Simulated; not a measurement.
The calculation's input:

```
crystal:
  lattice:
    - [0.0, 1.8429501765, 1.8429501765]
    - [1.8429501765, 0.0, 1.8429501765]
    - [1.8429501765, 1.8429501765, 0.0]
  atoms:
    - { symbol: Cu, position: [0.0, 0.0, 0.0] }
hamiltonian:
  xc: r2scan
  pseudopotentials: { kind: paw }
kpoints:
  mp_grid: { grid: [13, 13, 13] }
scf:
  occupations: { method: fermi_dirac, width: 0.05 }
output:
  forces: true
  stress: true
  eigenvalues: true
  write_density: true
  write_potential: true
  elf: true
  volumetric_format: npy
```

Launched as:

```sh
dft run input.yaml --threads 2 --pin off --max-ram 5632MiB --backend cpu --events-out ev --progress --plain --runs-dir out
```

Below, planes, directions and counts refer to the conventional cell (a = 3.69 Å, b = 3.69 Å, c = 3.69 Å, α = 90.00°, β = 90.00°, γ = 90.00°).

Space group Fm-3m; computed pressure about −12 GPa in this cell.

The calculation used Kohn-Sham DFT of a periodic cell, r2SCAN, built-in PAW.

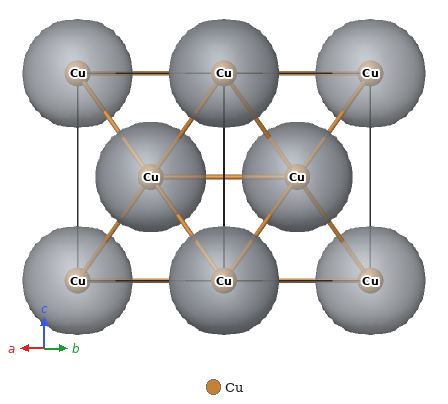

Cu. Isosurface of the valence electron density at 0.4 e/Å³ (grey), seen along [110]. Sticks mark near contacts.

The density is the valence pseudo-density of a PAW calculation; it isn't the true density close to the nuclei.

Question: How is the density connected at this value?

Answer: At this value the density breaks into separate islands; it holds about 90 % of the electrons treated as valence (semicore included). It bridges none of the near contacts. It is pinched off along the sampled Cu–Cu (2.61 Å) contacts. On the grid the lowest density along these lines, outside the cores, is 0.25 e/Å³ (Cu–Cu, 2.61 Å).

The r2SCAN single point behind this took 1.6 s of wall time on 2 threads of Arm Neoverse V1, with a peak memory of 0.31 GiB. The host was shared, and the program was a development build.
